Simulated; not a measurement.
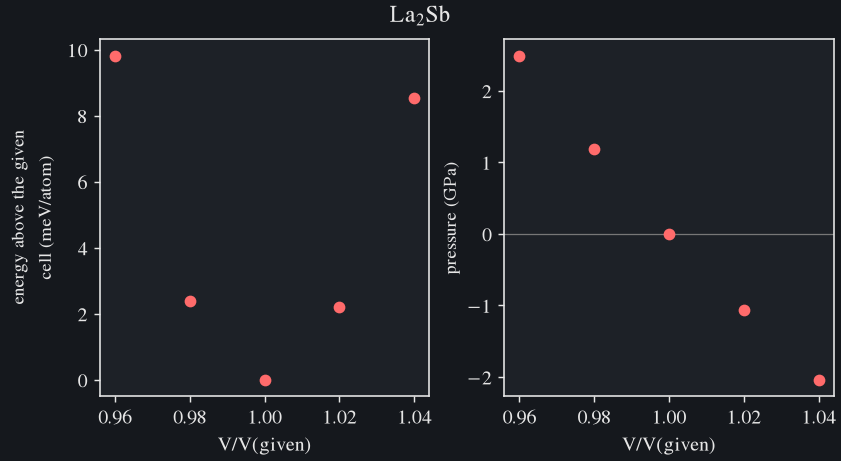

Figure. Energy above the given cell and pressure against V/V(given) for La₂Sb, space group I4/mmm (No. 139).

V(given) is 32.55 Å³/atom.

The energy above the given cell is 9.82 meV/atom at V/V(given) 0.96 and 8.54 meV/atom at 1.04; the lowest computed point is at V/V(given) 1.00 (0.00 meV/atom), and no other minimum shows among the points. The pressure falls from 2.49 GPa at V/V(given) 0.96 to −2.04 GPa at 1.04, and changes sign near 1.00. The bulk modulus is 56.3 GPa. The bulk modulus pressure slope is 3.92. The gap on the k mesh is 0 eV.

Computed with an electronic-structure code: plane-wave density functional theory, PAW datasets, Gaussian smearing 0.05 eV: equation of state, the given zero-pressure cell scaled in volume with shape and atoms relaxed (as far as symmetry leaves them free). Level: r2SCAN with D3(BJ)-ATM, no spin polarisation. The state reached is without moments.

```tsv
setting	value
exact exchange fraction	0
fraction rule	fixed
exchange screening	0 1/Å
wave cutoff	500 eV
k mesh	8×8×8
```

Cell as given: a = 9.685 Å, b = 9.685 Å, c = 9.685 Å, α = 152.35°, β = 152.35°, γ = 39.50°; 6 atoms.

Note: no spin-orbit coupling, which matters for these elements.

Run times: 5 of the runs behind this (inputs of 6 atoms) needed 23 to 39 s of wall time each (median 24 s), on 8 threads of Arm Neoverse V2. Launch command: `dft run input.yaml --threads 8 --pin off --max-ram 12288MiB --backend cpu --events-out ev --progress --plain --runs-dir out`. The hosts were shared, and the program was a development build.
